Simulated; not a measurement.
## MnGaGe: density-of-states calculation (part 1 of 2)

- system: MnGaGe (P4/nmm, 6 atoms in the cell)
- method: DFT PBE, spin-orbit coupling, plane waves, PAW

The structure derives from a Materials Project entry. Figures and captions count atoms from 1; the log counts them from 0 in places.

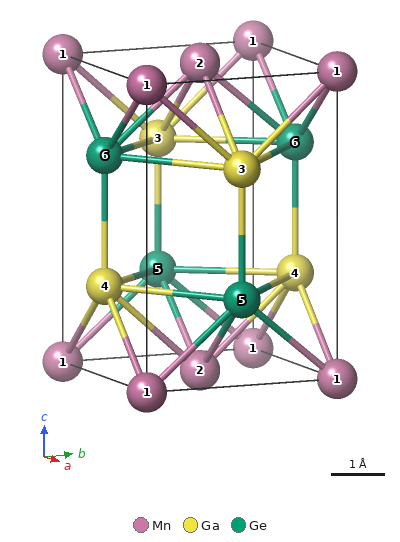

The structure (ball-and-stick view of the cell of the calculation, seen slightly off an axis; atoms are numbered from 1 in the order of the input).

Results in brief

| quantity | value |
| --- | --- |
| outcome | converged |
| space group (tolerance 0.01 Å) | P4/nmm (129) |
| electrons treated | 84 |
| free energy | −23954.9760 eV |
| Fermi energy | 13.753 eV |
| gap on the k-point mesh | none (metallic) |
| net moment of the cell | 4.17 μB |
| integrated absolute moment | 4.79 μB |
| pressure | −0.01 GPa |
| largest force (length of the vector) | 0.002 eV/Å |
| hardware | 2 threads of Intel Xeon @ 2.90GHz (Ice Lake), 192 GiB of memory available, shared host |
| wall time | 4.2 min (CPU time 8.4 min) |
| peak memory | 2 GiB |

Remarks

Warnings of the run: the SCF threshold is looser than advised for the printed stress.

Input file
```yaml
crystal:
  lattice:
    - [3.9387098155, 0.0, 0.0]
    - [0.0, 3.9387098155, 0.0]
    - [0.0, 0.0, 5.8952568667]
  atoms:
    - { symbol: Mn, position: [0.0, 0.0, 0.0], spin: 3.5, spin_axis: [0.0, 0.0, 1.0] }
    - { symbol: Mn, position: [0.5, 0.5, 0.0], spin: 3.5, spin_axis: [0.0, 0.0, 1.0] }
    - { symbol: Ga, position: [0.0, 0.5, 0.7044418829] }
    - { symbol: Ga, position: [0.5, 0.0, 0.2955581171] }
    - { symbol: Ge, position: [0.0, 0.5, 0.2793297772] }
    - { symbol: Ge, position: [0.5, 0.0, 0.7206702228] }
basis:
  ecutwfc: 420
  ecutrho_ratio: 4
kpoints:
  mp_grid: { grid: [10, 10, 8] }
hamiltonian:
  xc: pbe
scf:
  occupations: { method: gaussian, width: 0.05 }
output:
  forces: true
  stress: true
  eigenvalues: true
  populations: true
  dos: { projected: true, de: 0.02 }
  hubbard: { sites: [{ species: Mn, l: d }] }
magnetization:
  noncollinear: true
  spin_orbit: true
```

Run as:
```bash
dft run input.yaml --threads 2 --pin off --max-ram 5120MiB --backend cpu --events-out ev --progress --plain --runs-dir out
```

What the program printed
```
Warning: output.stress: scf.convergence.dr2_threshold = 1e-7 eV (the SCF's general default) is looser than the 6e-10 eV advised for a printed stress (1e-10 eV for each atom of the cell: 6). What an SCF threshold leaves in a stress goes as its square root, and in the free energy as the threshold itself, and one threshold admits the most on a small cell: of the crystals measured, under no hybrid functional and no lock of the moments, on runs that ended without the residual-converged pass, on stresses that held no estimate of that error, the worst erred by over 100 MPa in a component at 1e-7 eV an atom and by under 5 at 1e-10. Set scf.convergence.dr2_threshold to 6e-10 eV or tighter. The threshold is an SCF's pass mark: one that does not reach it within its budget of iterations ends unconverged, or closes short of it on a stop that the run arms, and scf.convergence.dr2_threshold's page says what that costs each kind of run
Engine: dft, x86_64-unknown-linux-gnu
Pseudopotentials: kind: paw_fr
Pseudopotential: Mn, paw_fr, valence charge 15, recommended cutoff 420 eV (normal), Mn.paw#standard-fr
Pseudopotential: Ga, paw_fr, valence charge 13, recommended cutoff 420 eV (normal), Ga.paw#standard-fr
Pseudopotential: Ge, paw_fr, valence charge 14, recommended cutoff 420 eV (normal), Ge.paw#standard-fr
Functional definition: PBE
  parameter kappa = 0.804
  parameter beta = 0.06672455060314922
  exchange = pbe_x(kappa = kappa, mu = beta*pi^2/3)
  correlation = pbe_c(beta = beta)
Crystal: 6 atoms, lattice volume = 91.456 Å³
Basis set: ecut = 420 eV, 1803 PW (Γ), exchange–correlation on 54×54×80 points (8 copies of the dense FFT grid, shifted against one another)
Bands: 102, of which v1, the nominal top of the filled ones, is band 84 counted from 1 (83 counted from 0)
Symmetry: 8 space group operations + 8 with time reversal
Magnetic group: BNS 129.417 (UNI 1077), of the structure as read, at distance tolerance 4.5e-5 Å
k-points: 105 of 800 (time reversal used)
Projection manifold: j_resolved (fully-relativistic pseudo-atomic orbitals)
Non-local potential: Mn, projectors of the file, l = 0: 3, l = 1: 4, l = 2: 6, l = 3: 2
Non-local potential: Ga, projectors of the file, l = 0: 2, l = 1: 4, l = 2: 6, l = 3: 2
Non-local potential: Ge, projectors of the file, l = 0: 2, l = 1: 4, l = 2: 6, l = 3: 2
PAW form: soft (Blöchl's): semilocal exchange-correlation on the pseudo side does not see the compensation charge
PAW one-centre angular grid: Mn, 590 points (default); XC on 64 Gauss nodes
PAW one-centre angular grid: Ga, 590 points (default); XC on 64 Gauss nodes
PAW one-centre angular grid: Ge, 590 points (default); XC on 64 Gauss nodes
Initial density: superposition of atomic densities (chi_scale 0.1, normalization cell)
Starting moments: Σ|m| = 7 μB on 2 of 6 sites
Initial wavefunctions: pseudopotential atomic-orbital guess
Functional: x = pbe(κ = 0.804, μ = 0.2195149727645171), c = pbe(β = 0.06672455060314922)
SCF iter   1: F=—  HF=-23956.152204 eV  |F-HF|=—  |Δ(HF+E_count)|=         —  Δρ=8.97e-2  dr2=1.64e1  dr2_m=1.40e0  ethr=3.10e-3  |M|=4.77e0 ∫|m|=5.46e0 μB  |m|>n=0.0e0 m-floor=0.0e0 τ_xc=0.0e0 mc-row=0.0e0  β_m=0.30  ⟨swp⟩=5.6  Hψ=44867  notcnv=0  defer=136
preconditioner: auto → Kerker (q_TF=auto, 2.690 Å⁻¹)  [metal: Δε(μ)=0.009 eV  Ē_g=14.952 eV  σ=0.050 eV  W_gap=0.10  n_scr=36 (ndim 8)  ℏωp=32.0 eV  f_vac=0.000  D(μ)=2.29/eV (n_scr^D=14)]
spin=Noncollinear: Kerker preconditioning applied to the charge; magnetization (m_x, m_y, m_z) channels mix plain (no charge-response kernel on spin).
SCF iter   2: F=—  HF=-23955.258234 eV  |F-HF|=—  |Δ(HF+E_count)|=   8.94e-1  Δρ=6.96e-2  dr2=2.73e0  dr2_m=1.01e0  ethr=3.10e-3  |M|=4.72e0 ∫|m|=5.43e0 μB  |m|>n=0.0e0 m-floor=0.0e0 τ_xc=9.8e-4 mc-row=0.0e0  β_m=0.30  ⟨swp⟩=3.0  Hψ=15753  notcnv=0  defer=1122
SCF iter   3: F=—  HF=-23955.151027 eV  |F-HF|=—  |Δ(HF+E_count)|=   1.07e-1  Δρ=5.29e-2  dr2=2.12e0  dr2_m=5.86e-1  ethr=3.10e-3  |M|=4.61e0 ∫|m|=5.35e0 μB  |m|>n=0.0e0 m-floor=0.0e0 τ_xc=1.9e-3 mc-row=0.0e0  β_m=0.30  ⟨swp⟩=2.1  Hψ=13017  notcnv=0  defer=1143
SCF iter   4: F=—  HF=-23954.855710 eV  |F-HF|=—  |Δ(HF+E_count)|=   2.95e-1  Δρ=3.57e-2  dr2=8.10e-2  dr2_m=2.67e-1  ethr=2.52e-3  |M|=4.63e0 ∫|m|=5.38e0 μB  |m|>n=0.0e0 m-floor=0.0e0 τ_xc=2.5e-3 mc-row=0.0e0  β_m=0.30  ⟨swp⟩=3.0  Hψ=13434  notcnv=0  defer=1145
SCF iter   5: F=—  HF=-23954.894510 eV  |F-HF|=—  |Δ(HF+E_count)|=   3.88e-2  Δρ=2.99e-2  dr2=4.59e-2  dr2_m=1.87e-1  ethr=9.64e-5  |M|=4.55e0 ∫|m|=5.31e0 μB  |m|>n=0.0e0 m-floor=0.0e0 τ_xc=3.1e-3 mc-row=0.0e0  β_m=0.30  ⟨swp⟩=3.2  Hψ=20197  notcnv=0  defer=1126
SCF iter   6: F=—  HF=-23954.916909 eV  |F-HF|=—  |Δ(HF+E_count)|=   2.24e-2  Δρ=2.31e-2  dr2=1.03e-2  dr2_m=1.12e-1  ethr=5.47e-5  |M|=4.51e0 ∫|m|=5.27e0 μB  |m|>n=0.0e0 m-floor=0.0e0 τ_xc=3.6e-3 mc-row=0.0e0  β_m=0.30  ⟨swp⟩=2.0  Hψ=15375  notcnv=0  defer=1126
SCF iter   7: F=—  HF=-23954.936509 eV  |F-HF|=—  |Δ(HF+E_count)|=   1.96e-2  Δρ=1.89e-2  dr2=5.36e-3  dr2_m=7.50e-2  ethr=1.22e-5  |M|=4.48e0 ∫|m|=5.22e0 μB  |m|>n=0.0e0 m-floor=0.0e0 τ_xc=4.0e-3 mc-row=0.0e0  β_m=0.30  ⟨swp⟩=2.0  Hψ=18731  notcnv=0  defer=1126
SCF iter   8: F=—  HF=-23954.948680 eV  |F-HF|=—  |Δ(HF+E_count)|=   1.22e-2  Δρ=1.52e-2  dr2=3.19e-3  dr2_m=4.82e-2  ethr=6.38e-6  |M|=4.47e0 ∫|m|=5.19e0 μB  |m|>n=0.0e0 m-floor=0.0e0 τ_xc=4.3e-3 mc-row=0.0e0  β_m=0.30  ⟨swp⟩=2.0  Hψ=18877  notcnv=0  defer=1126
SCF iter   9: F=—  HF=-23954.955449 eV  |F-HF|=—  |Δ(HF+E_count)|=   6.77e-3  Δρ=1.26e-2  dr2=3.38e-4  dr2_m=3.33e-2  ethr=3.80e-6  |M|=4.45e0 ∫|m|=5.16e0 μB  |m|>n=0.0e0 m-floor=0.0e0 τ_xc=4.6e-3 mc-row=0.0e0  β_m=0.30  ⟨swp⟩=2.0  Hψ=18782  notcnv=0  defer=1126
Mixer restart at iter 9: flushing history
spin-set hold released at iteration 9 (site moments contracting): the magnetisation degrees of freedom join the quasi-Newton model from the next iteration; the mixer history was flushed
SCF iter  10: F=—  HF=-23954.960530 eV  |F-HF|=—  |Δ(HF+E_count)|=   5.08e-3  Δρ=1.08e-2  dr2=3.95e-4  dr2_m=2.44e-2  ethr=4.02e-7  |M|=4.42e0 ∫|m|=5.13e0 μB  |m|>n=0.0e0 m-floor=0.0e0 τ_xc=4.8e-3 mc-row=0.0e0  β_m=0.40  ⟨swp⟩=2.1  Hψ=20682  notcnv=0  defer=1109
SCF iter  11: F=—  HF=-23954.971272 eV  |F-HF|=—  |Δ(HF+E_count)|=   1.07e-2  Δρ=5.78e-3  dr2=7.23e-4  dr2_m=7.01e-3  ethr=4.02e-7  |M|=4.31e0 ∫|m|=4.99e0 μB  |m|>n=0.0e0 m-floor=0.0e0 τ_xc=5.4e-3 mc-row=0.0e0  β_m=0.72  ⟨swp⟩=3.0  Hψ=20607  notcnv=0  defer=1099
SCF iter  12: F=—  HF=-23954.975821 eV  |F-HF|=—  |Δ(HF+E_count)|=   4.55e-3  Δρ=1.99e-3  dr2=2.69e-3  dr2_m=8.27e-4  ethr=4.02e-7  |M|=4.20e0 ∫|m|=4.85e0 μB  |m|>n=0.0e0 m-floor=0.0e0 τ_xc=5.8e-3 mc-row=0.0e0  β_m=0.70  ⟨swp⟩=2.9  Hψ=21130  notcnv=0  defer=1095
SCF iter  13: F=—  HF=-23954.976122 eV  |F-HF|=—  |Δ(HF+E_count)|=   3.01e-4  Δρ=1.63e-3  dr2=2.95e-3  dr2_m=2.06e-4  ethr=4.02e-7  |M|=4.17e0 ∫|m|=4.79e0 μB  |m|>n=0.0e0 m-floor=0.0e0 τ_xc=5.8e-3 mc-row=0.0e0  β_m=0.62  ⟨swp⟩=3.0  Hψ=20559  notcnv=0  defer=1083
SCF iter  14: F=—  HF=-23954.976035 eV  |F-HF|=—  |Δ(HF+E_count)|=   8.73e-5  Δρ=8.95e-4  dr2=9.02e-4  dr2_m=4.57e-5  ethr=4.02e-7  |M|=4.17e0 ∫|m|=4.79e0 μB  |m|>n=0.0e0 m-floor=0.0e0 τ_xc=5.7e-3 mc-row=0.0e0  β_m=0.58  ⟨swp⟩=2.1  Hψ=18292  notcnv=0  defer=1068
SCF iter  15: F=—  HF=-23954.975982 eV  |F-HF|=—  |Δ(HF+E_count)|=   5.26e-5  Δρ=2.37e-4  dr2=9.26e-5  dr2_m=6.08e-6  ethr=4.02e-7  |M|=4.17e0 ∫|m|=4.79e0 μB  |m|>n=0.0e0 m-floor=0.0e0 τ_xc=5.6e-3 mc-row=0.0e0  β_m=0.64  ⟨swp⟩=2.3  Hψ=13476  notcnv=0  defer=1068
SCF iter  16: F=—  HF=-23954.975979 eV  |F-HF|=—  |Δ(HF+E_count)|=   3.29e-6  Δρ=4.60e-5  dr2=3.47e-6  dr2_m=4.50e-7  ethr=1.10e-7  |M|=4.17e0 ∫|m|=4.79e0 μB  |m|>n=0.0e0 m-floor=0.0e0 τ_xc=5.6e-3 mc-row=0.0e0  β_m=0.73  ⟨swp⟩=2.0  Hψ=11835  notcnv=0  defer=1068
SCF iter  17: F=—  HF=-23954.975979 eV  |F-HF|=—  |Δ(HF+E_count)|=   2.59e-7  Δρ=1.80e-5  dr2=6.31e-7  dr2_m=2.00e-8  ethr=4.13e-9  |M|=4.17e0 ∫|m|=4.79e0 μB  |m|>n=0.0e0 m-floor=0.0e0 τ_xc=5.6e-3 mc-row=0.0e0  β_m=0.69  ⟨swp⟩=2.0  Hψ=16774  notcnv=0  defer=1068
SCF iter  18: F=—  HF=-23954.975979 eV  |F-HF|=—  |Δ(HF+E_count)|=   9.56e-8  Δρ=2.02e-5  dr2=5.62e-7  dr2_m=1.33e-8  ethr=7.52e-10  |M|=4.17e0 ∫|m|=4.79e0 μB  |m|>n=0.0e0 m-floor=0.0e0 τ_xc=5.6e-3 mc-row=0.0e0  β_m=0.84  ⟨swp⟩=2.0  Hψ=16747  notcnv=0  defer=1068
SCF iter  19: F=—  HF=-23954.975979 eV  |F-HF|=—  |Δ(HF+E_count)|=   1.17e-8  Δρ=9.36e-6  dr2=1.15e-7  dr2_m=1.08e-8  ethr=6.70e-10  |M|=4.17e0 ∫|m|=4.79e0 μB  |m|>n=0.0e0 m-floor=0.0e0 τ_xc=5.6e-3 mc-row=0.0e0  β_m=0.82  ⟨swp⟩=2.0  Hψ=10796  notcnv=0  defer=1068
SCF iter  20: F=-23954.975979 eV  HF=-23954.975979 eV  |F-HF|=8.36e-9  |Δ(HF+E_count)|=   4.45e-9  Δρ=4.04e-6  dr2=1.32e-8  dr2_m=1.04e-9  ethr=1.19e-10  |M|=4.17e0 ∫|m|=4.79e0 μB  |m|>n=0.0e0 m-floor=0.0e0 τ_xc=5.6e-3 mc-row=0.0e0  ⟨swp⟩=10.0  Hψ=42888  notcnv=0
SCF 1 converged in 20 iterations: F = -23954.975979 eV  dr2 = 1.32e-8
  greatest PAW one-centre occupation: 1.000 electrons in one spin orbital (limit 2), on the Mn atom at site 1 (counted from 0), in its partial waves of l = 0
```

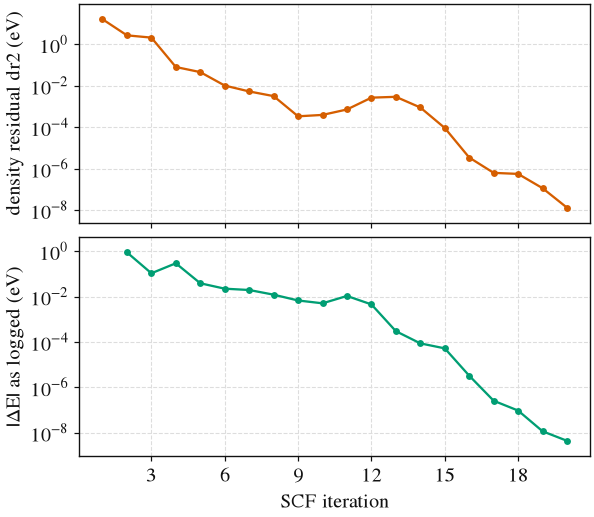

Convergence of the self-consistent field: density residual dr2 and size of the energy change against the SCF iteration. The residual comes down, with one marked jump up, by a factor of about 4, at step 12.

```
SCF converged after 20 iterations
Magnetization: |M| = 4.1705 μB,  M = (+0.0000, -0.0000, +4.1705) μB
Absolute magnetization: 4.7898 μB (∫|m|, with the PAW one-centre terms)
  site 0: m = (+0.0000, +0.0000, +2.1392) μB, |m| = 2.1392 μB  (R = 1.06 Å)
  site 1: m = (-0.0000, +0.0000, +2.1392) μB, |m| = 2.1392 μB  (R = 1.06 Å)
  site 2: m = (+0.0000, -0.0000, -0.0270) μB, |m| = 0.0270 μB  (R = 1.03 Å)
  site 3: m = (+0.0000, -0.0000, -0.0270) μB, |m| = 0.0270 μB  (R = 1.03 Å)
  site 4: m = (-0.0000, +0.0000, -0.0579) μB, |m| = 0.0579 μB  (R = 1.03 Å)
  site 5: m = (-0.0000, +0.0000, -0.0579) μB, |m| = 0.0579 μB  (R = 1.03 Å)
Free energy (F): -23954.975979 eV
Harris-Foulkes:  -23954.975979 eV  (|F-HF|=8.36e-9)
Internal energy: -23954.972562 eV  (E = F + TS)
E sigma→0 (E₀):  -23954.974270 eV
Entropy (-TS):   -0.003417 eV (-0.570 meV/atom)
Fermi energy:    13.752633 eV
```
